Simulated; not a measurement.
**Ga₂₄SbP₂₃ (cell charge +1, with a compensating background) (cell with a defect): density, localisation and related maps**

Input file:

```
crystal:
  lattice:
    - [7.7621949439, 0.0, -6.3938253771]
    - [-3.881097472, -6.7222580106, -6.3938253771]
    - [-3.881097472, 6.7222580106, -6.3938253771]
  atoms:
    - { symbol: Ga, position: [0.1769623849, 0.3436290516, 0.0102957182], spin: 0.2 }
    - { symbol: Ga, position: [0.3338628359, 0.5004939976, 0.6676268024] }
    - { symbol: Ga, position: [-0.0008964298, 0.1662652053, 0.3305855799] }
    - { symbol: Ga, position: [0.8342934691, 0.5005295026, 0.1671606643] }
    - { symbol: Ga, position: [0.4972522465, 0.1657702369, 0.832931872] }
    - { symbol: Ga, position: [0.6649717293, 0.3336603256, 0.4990669699] }
    - { symbol: Ga, position: [0.3338273309, 0.0009601358, 0.1671961692] }
    - { symbol: Ga, position: [-0.0004014614, 0.6639189132, 0.8324369036] }
    - { symbol: Ga, position: [0.1669936589, 0.8324003033, 0.4983050627] }
    - { symbol: Ga, position: [0.6657336366, 0.831638396, 0.0003269923] }
    - { symbol: Ga, position: [0.8348165573, 0.0014832239, 0.6681498906] }
    - { symbol: Ga, position: [0.5000733308, 0.6667399974, 0.3334066641] }
    - { symbol: Ga, position: [0.8161656312, 0.1632739052, 0.0095583193], spin: 0.2 }
    - { symbol: Ga, position: [-0.0033927615, 0.3428916527, 0.6494989645], spin: 0.2 }
    - { symbol: Ga, position: [0.6650731754, -0.0008566468, 0.3363958106] }
    - { symbol: Ga, position: [0.5004844609, 0.3346863531, 0.1700306682] }
    - { symbol: Ga, position: [0.176224986, -0.0171677022, 0.8299405718], spin: 0.2 }
    - { symbol: Ga, position: [0.3313794164, 0.1666722932, 0.4996609425] }
    - { symbol: Ga, position: [5.6265e-06, 0.8329942758, 0.1647127497] }
    - { symbol: Ga, position: [0.6663276091, 0.498046083, 0.8333389598] }
    - { symbol: Ga, position: [0.8324766865, 0.6697291439, 0.4984065087] }
    - { symbol: Ga, position: [0.3366973348, 0.6671511276, 0.0013530198] }
    - { symbol: Ga, position: [0.5030624773, 0.831739842, 0.6658100199] }
    - { symbol: Ga, position: [0.1680196864, 0.5033640015, 0.3338177943] }
    - { symbol: Sb, position: [0.0422931163, 0.208959783, 0.8756264497], spin: 0.2 }
    - { symbol: P, position: [0.2109372046, 0.378141989, 0.539168764] }
    - { symbol: P, position: [0.8722565205, 0.0390773809, 0.2115035488] }
    - { symbol: P, position: [0.7058354307, 0.3776038713, 0.0448086557] }
    - { symbol: P, position: [0.3781702155, 0.0389231872, 0.7057440475] }
    - { symbol: P, position: [0.540611151, 0.2081114916, 0.3766317747] }
    - { symbol: P, position: [0.2114753223, 0.8725020974, 0.044270538] }
    - { symbol: P, position: [0.8724107142, 0.5448368821, 0.7055898539] }
    - { symbol: P, position: [0.041444825, 0.7099651081, 0.3739444843] }
    - { symbol: P, position: [0.5432984414, 0.7072778177, 0.8747781583] }
    - { symbol: P, position: [0.7098511972, 0.8765178639, 0.5431845306] }
    - { symbol: P, position: [0.3757402897, 0.5424069564, 0.2090736231] }
    - { symbol: P, position: [0.0426692841, 0.3779101994, 0.2130739709] }
    - { symbol: P, position: [0.2112435327, 0.5464073042, 0.8760026175] }
    - { symbol: P, position: [0.873235125, 0.2086952842, 0.5372963624] }
    - { symbol: P, position: [0.7086228043, 0.5426008125, 0.3752822157] }
    - { symbol: P, position: [0.3797406375, 0.2093359508, 0.044576866] }
    - { symbol: P, position: [0.5416065636, 0.3740106029, 0.7086587283] }
    - { symbol: P, position: [0.2073439363, 0.0419920616, 0.3749398969] }
    - { symbol: P, position: [0.8753253949, 0.7082732303, 0.0406772696] }
    - { symbol: P, position: [0.0420286175, 0.8706296958, 0.7065684583] }
    - { symbol: P, position: [0.5419488824, 0.875289471, 0.2092674791] }
    - { symbol: P, position: [0.7039630291, 0.0399017917, 0.8753619509] }
    - { symbol: P, position: [0.3759341458, 0.708615549, 0.5419561377] }
  host:
    lattice:
      - [3.881097472, 0.0, 0.0]
      - [-1.940548736, 3.3611290053, 0.0]
      - [0.0, 0.0, 6.3938253771]
    atoms:
      - { symbol: Ga, position: [0.6666666667, 0.3333333333, 0.4999503391] }
      - { symbol: Ga, position: [0.3333333333, 0.6666666667, -4.96609e-05] }
      - { symbol: P, position: [0.6666666667, 0.3333333333, 0.8740496609] }
      - { symbol: P, position: [0.3333333333, 0.6666666667, 0.3740496609] }
total_charge: 1
basis:
  ecutwfc: 420
  xc_grid: 2
kpoints:
  mp_grid: { grid: [2, 2, 2], shift: [0.5, 0.5, 0.5] }
hamiltonian:
  xc: pbe
scf:
  occupations: { method: gaussian, width: 0.01 }
output:
  forces: true
  stress: false
  eigenvalues: true
  populations: true
  charged_corrections:
    defect_position: [0.04198345, 0.20865011, 0.87531678]
    epsilon: [[12.175, 0.0, 0.0], [0.0, 12.175, 0.0], [0.0, 0.0, 12.9624]]
  write_density: true
  write_potential: true
  elf: true
  volumetric_format: npy
magnetization:
  spin_polarized: true
relax:
  adjacent_minimum: "off"
  f_tol: 0.025
  max_steps: 45
```

Run with:

```sh
dft run input.yaml --threads 4 --pin off --max-ram 6144MiB --backend cpu --events-out ev --progress --plain --runs-dir out
```

The fields are those of the relaxed geometry.

The program warned that a starting moment wasn't kept; spin-polarised, but the moments vanished.

The calculation used DFT PBE, scalar-relativistic, plane waves, PAW.

The density is the valence pseudo-density of a PAW calculation; it isn't the true density close to the nuclei.

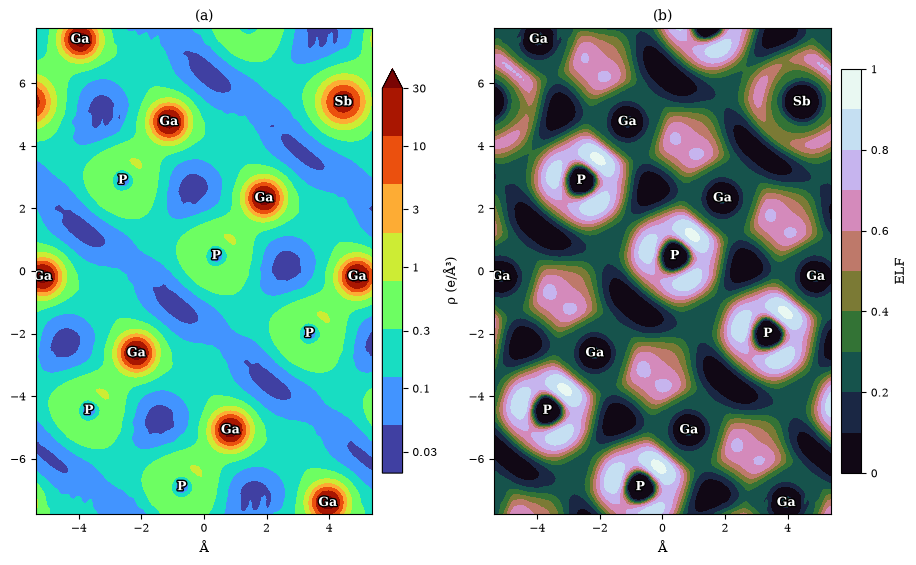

Figure 1. (a) valence electron density; (b) electron localisation function on the (11̄0) plane of the calculation cell.

### Interpret the plot.

The plane passes through Ga, Sb and P nuclei.
Ga–P (2.39 Å): ρ at the midpoint is about 0.53 e/Å³; the ELF peaks at about 0.90 in the valence shell of P, 0.9 Å from its nucleus, and is about 0.75 at the midpoint.
Between the atoms the lowest density in this plane is 0.02 e/Å³.
The features right at Ga lie inside the PAW spheres, where the map follows smoothed inner orbitals and isn't to be read closely.

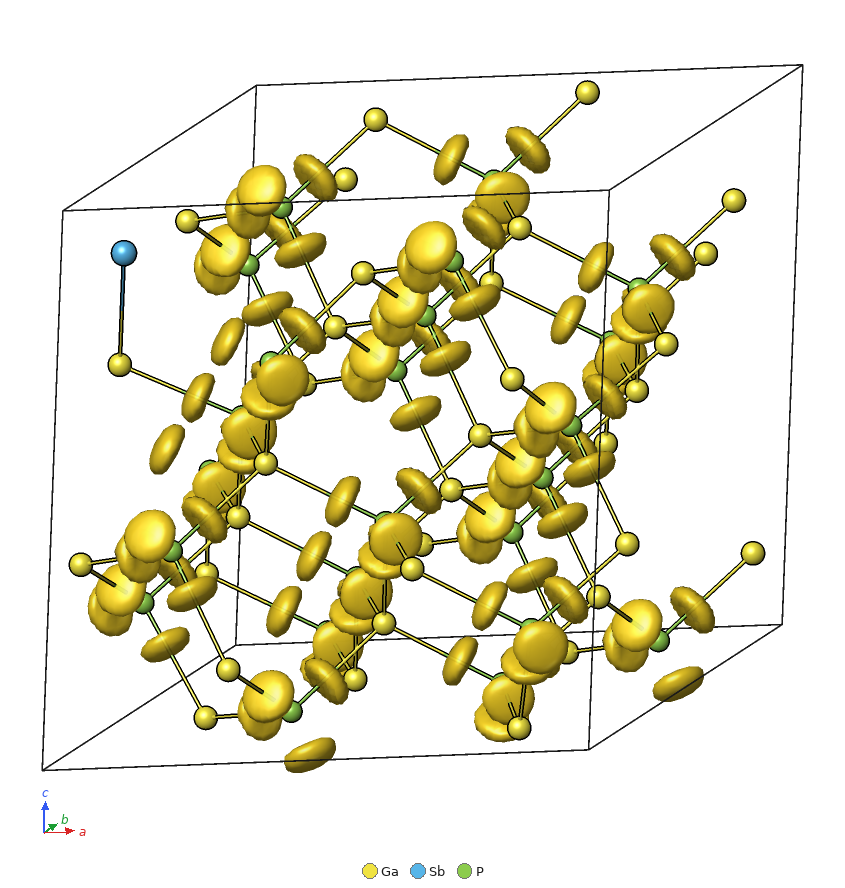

Figure 2. Isosurface of the ELF at 0.85 (yellow), seen slightly off an axis. Core shells and regions of very low density are left out. Sticks mark near contacts.

### Identify the bonds, lone pairs and shells in this picture.

At this value the surface marks out 92 lobes of the valence shell of P pointing towards Ga (polar bonds), counted in one cell of 48 atoms. Any copies at cell faces, edges or corners count once. Along the contacts the grid gives the following. Ga–P (2.36 Å): the ELF peaks at about 0.90 in the valence shell of P, 0.9 Å from its nucleus, and is about 0.75 at the midpoint. Ga–Sb (2.58 Å): the ELF peaks at about 0.70 between the atoms.

Timing: the PBE relaxation behind this (48 atoms in its input) needed 1.8 min (wall time) on 4 threads of Intel Xeon 6975P-C (Granite Rapids), with a peak memory of 4.7 GiB. The machine was shared, so the time is rough. The program was a development build.
